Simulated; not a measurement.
**Single-point calculation, with input and output: Li₂₄SN₈F₆ (part 2 of 2)**

Li₂₄SN₈F₆ (slab, 39 atoms in the cell); DFT PBE+D3(BJ), scalar-relativistic, plane waves, PAW, no spin polarisation; cutoff 420 eV, 2×3×1 k-mesh, Gaussian smearing of 0.05 eV. The structure derives from an entry of the Crystallography Open Database. It belongs to a series of runs on one base structure; here: the whole at its places in the relaxed adsorbed structure.

### Output, continued
```
--- Forces (eV/Å), atoms counted from 1 ---
  atom   1  Li     0.00983708    -0.01276612    -0.46284778
  atom   2  Li    -0.00923317    -0.01433868    -0.46897739
  atom   3  Li    -0.00484166     1.62457929    -0.12265758
  atom   4  Li     0.00448722     1.63498195    -0.13381980
  atom   5  Li    -0.00428498    -1.62550553    -0.10707748
  atom   6  Li     0.00497955    -1.62680455    -0.10457063
  atom   7  N     -0.01329234    -0.00863070     0.93766900
  atom   8  N      0.01267973    -0.00010048     0.94147333
  atom   9  Li     0.00634182    -0.06322357     0.41977854
  atom  10  Li    -0.00943940    -0.12757521     0.32713022
  atom  11  Li     0.04341766     0.36873862     0.58142368
  atom  12  Li    -0.04340313     0.31569733     0.78976800
  atom  13  Li     0.08573105    -0.16834212     0.07414487
  atom  14  Li    -0.07757960    -0.14721943     0.21108695
  atom  15  N     -0.04541857    -0.05673713    -1.37079963
  atom  16  N      0.03696196    -0.08108573    -1.52250548
  atom  17  Li    -0.00261416     0.01102655    -0.00301976
  atom  18  Li     0.01022616    -0.00925960     0.00583601
  atom  19  Li    -0.00506815     0.00989080    -0.00325381
  atom  20  Li     0.00334274     0.00304754    -0.00003897
  atom  21  Li     0.00577862    -0.00194345    -0.00710257
  atom  22  Li    -0.00573863     0.00556289    -0.00871747
  atom  23  N     -0.00824257     0.00740990    -0.01032509
  atom  24  N      0.00322368     0.00160170     0.01050090
  atom  25  Li     0.01132089    -0.00378969     0.02728463
  atom  26  Li    -0.00585907     0.00281562     0.01629074
  atom  27  Li    -0.01619014     0.00218448    -0.01411578
  atom  28  Li    -0.01456808    -0.00519607    -0.00104644
  atom  29  Li     0.00964184    -0.00302591    -0.00655278
  atom  30  Li    -0.00588652    -0.02092705    -0.01621357
  atom  31  N     -0.00424531    -0.01383475    -0.00211754
  atom  32  N     -0.00280664    -0.00329096     0.01132018
  atom  33  S      0.01621789    -0.03774124     0.02763410
  atom  34  F      0.00946213     0.02431958    -0.02723876
  atom  35  F     -0.03814125     0.03378796    -0.01737839
  atom  36  F     -0.00090365    -0.02588746     0.02042503
  atom  37  F      0.00775506    -0.00089405     0.01138545
  atom  38  F      0.01319658     0.01517322     0.01661835
  atom  39  F      0.02315057    -0.00272039    -0.01936325
  max |Σ_I F_I| component: 3.00e-5 eV/Å
--- Band table (eV) ---
  k-point 0: bands = ["-47.2089", "-47.1632", "-47.0684", "-47.0222", "-46.6273", "-45.8831", "-45.7820", "-45.4962", "-45.4904", "-45.4740", "-45.4100", "-45.4019", "-45.3243", "-45.3082", "-45.2768", "-45.2630", "-45.2273", "-45.1037", "-45.0633", "-44.9596", "-44.9450", "-44.8626", "-44.8353", "-44.8074", "-30.5554", "-28.7967", "-28.3752", "-25.8419", "-25.2402", "-23.6287", "-17.3223", "-13.2661", "-13.1458", "-12.8870", "-12.7683", "-12.7198", "-12.6298", "-12.5918", "-12.5343", "-12.4856", "-12.2756", "-11.6397", "-9.7213", "-9.5917", "-8.7769", "-8.6705", "-8.5094", "-8.0803", "-7.3610", "-7.0989", "-6.9471", "-6.8143", "-6.4896", "-6.0521", "-5.4477", "-5.1659", "-4.7452", "-3.7376", "-3.6221", "-3.4553", "-2.9669", "-2.8685", "-2.8387", "-2.7922", "-2.7662", "-2.5626", "-2.4135", "-2.3747", "-2.2226", "-2.1549", "-2.1112", "-2.0505", "-2.0360", "-1.9616", "-1.9006", "-1.8026", "-1.7519", "-1.7059", "-1.6557", "-1.5274", "-1.4104", "-0.5404", "-0.3309", "0.4643", "0.5882", "0.7781", "1.0350", "1.4668", "1.9030", "1.9703", "2.0913", "2.2294", "2.3013", "2.5068", "2.5976", "3.0233", "3.2757", "3.3849", "3.6407", "3.8509", "4.0100", "4.1153", "4.2254", "4.2907", "4.4671", "4.7554", "4.8197", "4.9327", "5.0128", "5.1608", "5.2361", "5.2827", "5.3268", "5.3721", "5.7019", "5.7804", "5.9087", "6.0087", "6.0675"]
  k-point 1: bands = ["-47.2087", "-47.1629", "-47.0687", "-47.0225", "-46.6273", "-45.8831", "-45.7820", "-45.4960", "-45.4890", "-45.4728", "-45.4115", "-45.4032", "-45.3289", "-45.3035", "-45.2795", "-45.2602", "-45.2274", "-45.1036", "-45.0634", "-44.9596", "-44.9450", "-44.8626", "-44.8353", "-44.8074", "-30.5534", "-28.7967", "-28.3802", "-25.8407", "-25.2399", "-23.6286", "-17.2942", "-13.2638", "-13.1407", "-12.8968", "-12.7814", "-12.7186", "-12.6199", "-12.5914", "-12.5264", "-12.4922", "-12.3394", "-11.6728", "-9.6953", "-9.6092", "-8.7651", "-8.6751", "-8.4356", "-8.0803", "-7.4035", "-7.1279", "-6.9266", "-6.8190", "-6.4789", "-5.9600", "-5.4528", "-5.1566", "-4.7248", "-3.6103", "-3.4478", "-3.4155", "-2.9925", "-2.8351", "-2.7339", "-2.6825", "-2.6428", "-2.5772", "-2.4622", "-2.4558", "-2.3356", "-2.2360", "-2.2089", "-2.1788", "-2.0920", "-2.0487", "-1.9771", "-1.8837", "-1.8562", "-1.7573", "-1.7303", "-1.6094", "-1.3925", "-0.3753", "-0.3164", "0.1259", "0.3782", "1.2379", "1.3416", "1.5839", "1.7440", "1.9011", "1.9814", "2.1371", "2.3761", "2.7560", "2.9325", "3.0354", "3.1639", "3.2468", "3.5993", "3.7637", "3.9831", "4.0863", "4.2521", "4.4262", "4.5500", "4.7031", "4.7908", "4.9286", "4.9819", "5.0318", "5.1575", "5.3063", "5.4462", "5.4811", "5.6113", "5.6206", "5.7056", "5.7556", "5.9542"]
  k-point 2: bands = ["-47.2089", "-47.1632", "-47.0684", "-47.0222", "-46.6273", "-45.8831", "-45.7820", "-45.4962", "-45.4903", "-45.4742", "-45.4099", "-45.4019", "-45.3243", "-45.3082", "-45.2768", "-45.2630", "-45.2273", "-45.1037", "-45.0633", "-44.9596", "-44.9450", "-44.8626", "-44.8353", "-44.8074", "-30.5554", "-28.7967", "-28.3752", "-25.8419", "-25.2402", "-23.6287", "-17.3219", "-13.2222", "-13.1901", "-12.8629", "-12.7932", "-12.6736", "-12.6395", "-12.5965", "-12.5682", "-12.4855", "-12.2758", "-11.6418", "-9.7217", "-9.5920", "-8.7749", "-8.6722", "-8.5081", "-8.0803", "-7.3612", "-7.0988", "-6.9465", "-6.8135", "-6.4889", "-6.0496", "-5.4478", "-5.1684", "-4.7436", "-3.4261", "-3.3925", "-3.3268", "-3.2792", "-3.2291", "-3.1902", "-2.7556", "-2.6640", "-2.5674", "-2.4589", "-2.3068", "-2.2878", "-2.2104", "-2.1673", "-2.0053", "-1.9881", "-1.9590", "-1.8775", "-1.7943", "-1.7742", "-1.6747", "-1.6708", "-1.5893", "-1.5522", "-0.3734", "0.1248", "0.1319", "0.4692", "1.4673", "1.8059", "1.8853", "1.9129", "1.9621", "2.0394", "2.3378", "2.3984", "2.7219", "2.8012", "2.9782", "3.0637", "3.1550", "3.2253", "3.3681", "3.5735", "3.6439", "3.7945", "3.9157", "4.0542", "4.2435", "4.4162", "4.6114", "4.7641", "4.8207", "5.0276", "5.3347", "5.4571", "5.5282", "5.8090", "5.9267", "5.9654", "6.1236", "6.2752"]
  k-point 3: bands = ["-47.2087", "-47.1629", "-47.0687", "-47.0225", "-46.6273", "-45.8831", "-45.7820", "-45.4960", "-45.4889", "-45.4729", "-45.4114", "-45.4033", "-45.3289", "-45.3034", "-45.2795", "-45.2603", "-45.2274", "-45.1036", "-45.0634", "-44.9596", "-44.9450", "-44.8626", "-44.8353", "-44.8074", "-30.5534", "-28.7967", "-28.3802", "-25.8407", "-25.2399", "-23.6286", "-17.2938", "-13.2189", "-13.1865", "-12.8725", "-12.8062", "-12.6728", "-12.6387", "-12.5888", "-12.5581", "-12.4921", "-12.3395", "-11.6749", "-9.6958", "-9.6096", "-8.7633", "-8.6758", "-8.4344", "-8.0801", "-7.4035", "-7.1273", "-6.9266", "-6.8181", "-6.4783", "-5.9618", "-5.4532", "-5.1584", "-4.7162", "-3.3310", "-3.3040", "-3.2589", "-3.2342", "-3.1682", "-3.1398", "-2.7748", "-2.6390", "-2.4446", "-2.3939", "-2.3420", "-2.3260", "-2.1753", "-2.1545", "-2.1386", "-2.1275", "-2.0117", "-1.9920", "-1.9466", "-1.9210", "-1.7647", "-1.7310", "-1.5850", "-1.5210", "-0.3955", "0.0361", "0.0453", "0.3879", "1.4674", "1.7513", "1.8407", "1.9439", "1.9988", "2.1234", "2.2580", "2.2786", "2.5383", "2.9960", "3.0123", "3.1087", "3.4093", "3.4995", "3.5845", "3.6247", "3.8220", "4.0437", "4.1562", "4.3575", "4.4194", "4.5225", "4.6396", "4.6937", "4.7709", "4.8622", "5.0496", "5.1432", "5.2193", "5.2984", "5.3595", "5.5209", "5.7700", "5.8063"]
```

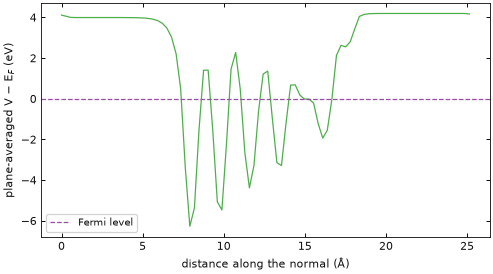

Figure 1. Plane average of the electrostatic potential energy of an electron across the cell, from the Fermi level. The vacuum level lies 4.19 eV above the Fermi level on the upper side and 3.99 eV on the lower.

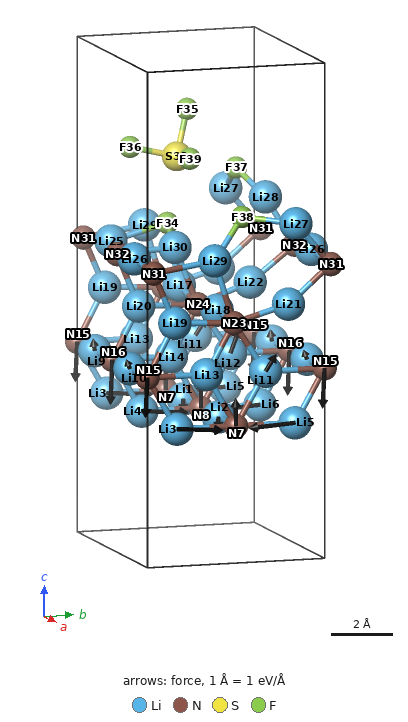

Figure 2. Forces on the atoms as black arrows (ball-and-stick view of the cell of the calculation, with the vacuum cut short, seen slightly off an axis; atoms are numbered from 1 in the order of the input); the smallest are left out. The largest act on Li4 (1.64 eV/Å); Li3, Li5, Li6 (1.63 eV/Å); N16 (1.53 eV/Å); N15 (1.37 eV/Å), among others. The geometry is not a stationary point of this energy.

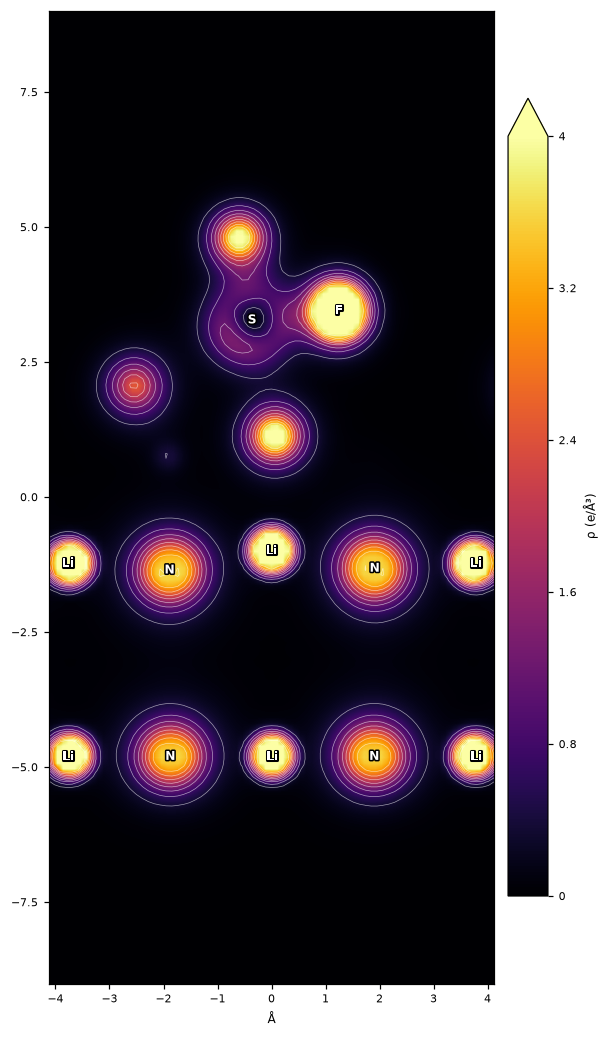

Figure 3. Valence pseudo-density on the (010) plane of the calculation cell, a cut from vacuum to vacuum. S–F (1.61 Å): the density is about 1.5 e/Å³ at the midpoint. Li–N (1.89 Å): the density is about 0.49 e/Å³ at the midpoint. Li–N (1.89 Å): ρ is about 0.49 e/Å³ halfway. Li–N (1.94 Å): the density is about 0.45 e/Å³ at the midpoint. The density dies away to nearly zero in the vacuum. In a PAW calculation such maps are meaningful between the atoms, not at the nuclei.

### Results in brief

```json
{"quantity": "outcome", "value": "converged"}
{"quantity": "electrons treated", "value": "160"}
{"quantity": "free energy", "value": "−13749.8642 eV"}
{"quantity": "work function, top face", "value": "4.19 eV"}
{"quantity": "work function, bottom face", "value": "3.99 eV"}
{"quantity": "Fermi energy", "value": "−1.544 eV"}
{"quantity": "gap on the k-point mesh", "value": "none (metallic)"}
{"quantity": "work function (upper face)", "value": "4.19 eV"}
{"quantity": "largest force (length of the vector)", "value": "1.640 eV/Å"}
{"quantity": "hardware", "value": "4 threads of Intel Xeon (Sapphire Rapids), 16 GiB of memory available, shared host"}
{"quantity": "wall time", "value": "25 s (CPU time 76 s)"}
{"quantity": "peak memory", "value": "2.5 GiB"}
```
